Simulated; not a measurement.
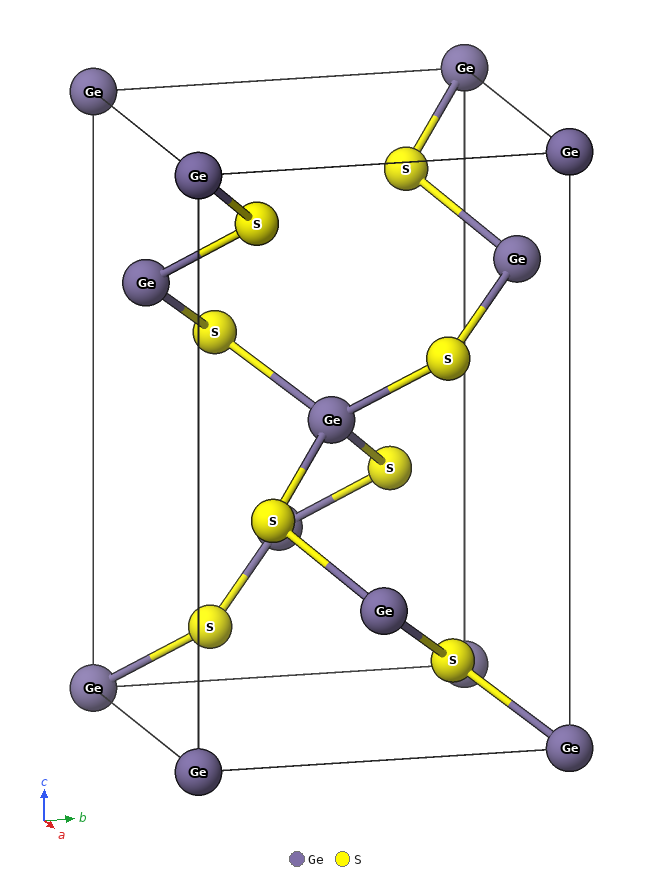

This ball-and-stick model is shown slightly off an axis. The lines enclose the conventional unit cell; boundary atoms appear with their images. Cell: a = 5.68 Å, b = 5.68 Å, c = 9.02 Å, α = 90.00°, β = 90.00°, γ = 90.00°.

Source of the structure: a structure as deposited in the Crystallography Open Database. Earlier steps of the study may have refined or changed the cell and positions. The program was used for an electronic-structure calculation on it.

Summary of the structure:

Answer. The formula is GeS2. It is body-centred tetragonal, space group I-42d (No. 122). Atoms per cell: 12 (4 Ge, 8 S). The Ge atoms are each bonded to four S in a distorted tetrahedral arrangement at about 2.2 Å. The S atoms are each bonded to two Ge in a bent arrangement at about 2.2 Å. The bonds build a three-dimensional framework.

Results below were computed with an electronic-structure code, DFT r2SCAN, scalar-relativistic, plane waves, PAW; the settings were 500 eV cutoff, k-points about 0.26 Å⁻¹ apart, Gaussian smearing of 0.02 eV, no spin polarisation.

What does the calculation say: metal or gapped?

Answer. A semiconductor at this level, with a gap of 2.97 eV, indirect.

How are the electrons shared out in a Bader analysis?

Answer. Ge +1.42 e; S -0.71 e.

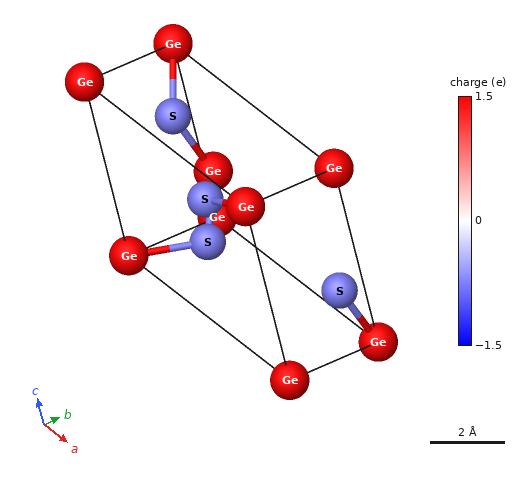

The atoms coloured by those charges. The run's cell of 6 atoms is drawn in a reduced setting, so axes and origin can differ from the first picture.

Does the calculation find this structure at rest?

Answer. Yes. All forces vanish to within 0.01 eV/Å. The pressure is 0.0 GPa, close to zero.

Cost: the r2SCAN single point behind this (6 atoms in its input) took 2.8 min (wall time) on one thread of Intel Xeon Platinum 8488C (Sapphire Rapids). Command: `dft run input.yaml --threads 1 --pin off --max-ram 2560MiB --backend cpu --events-out ev --progress --plain --runs-dir out`. The host was shared, so the time is rough. The program was a development build.
